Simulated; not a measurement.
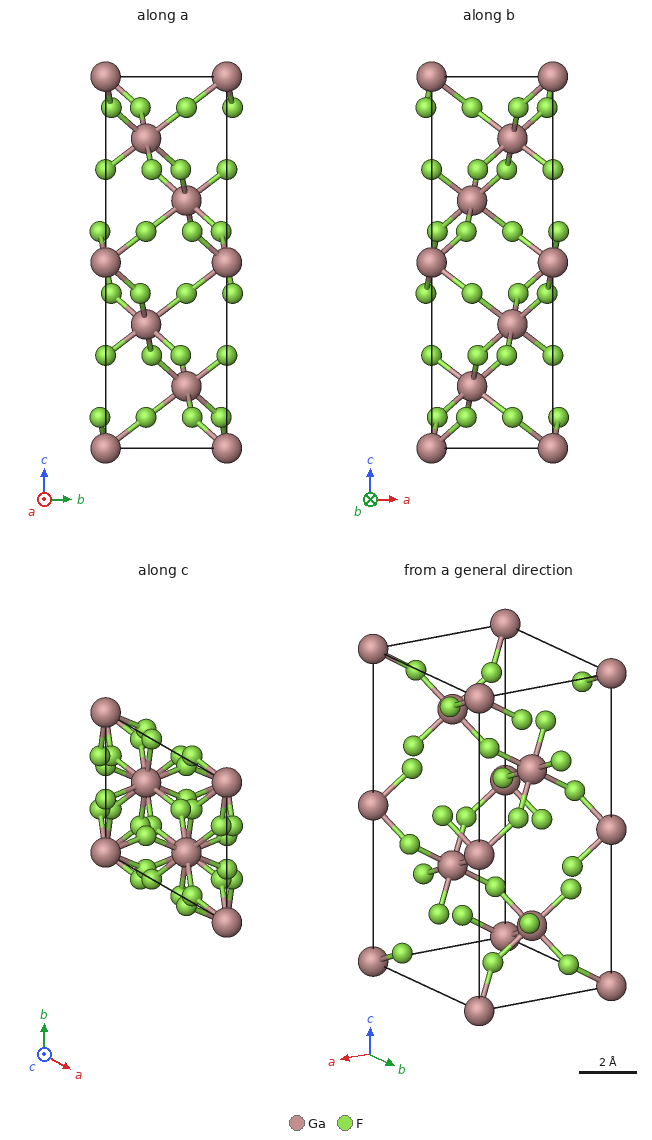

Structure drawing (ball-and-stick), viewed along the a axis, along the b axis, along the c axis and from a general direction. Atoms at the boundary of the conventional unit cell (the box) are drawn once for each face, edge or corner they touch.

The bonds drawn are F–Ga up to 2.33 Å (cut-off distances).

Question: Count the atoms and give the formula.

Answer: GaF3. The cell holds 6 Ga, 18 F, counting shared atoms by their share.

Question: Which Bravais lattice does it have?

Answer: Rhombohedral (trigonal R) lattice; the crystal system is trigonal.

Question: What lies around F?

Answer: Two Ga in a bent arrangement at about 1.9 Å.

Question: What extended units do the bonds make?

Answer: The bonds build a three-dimensional framework.

The structure comes from a measured structure from the Crystallography Open Database. Earlier steps of the study may have refined or changed the cell and positions. An electronic-structure calculation with the program was run on it.
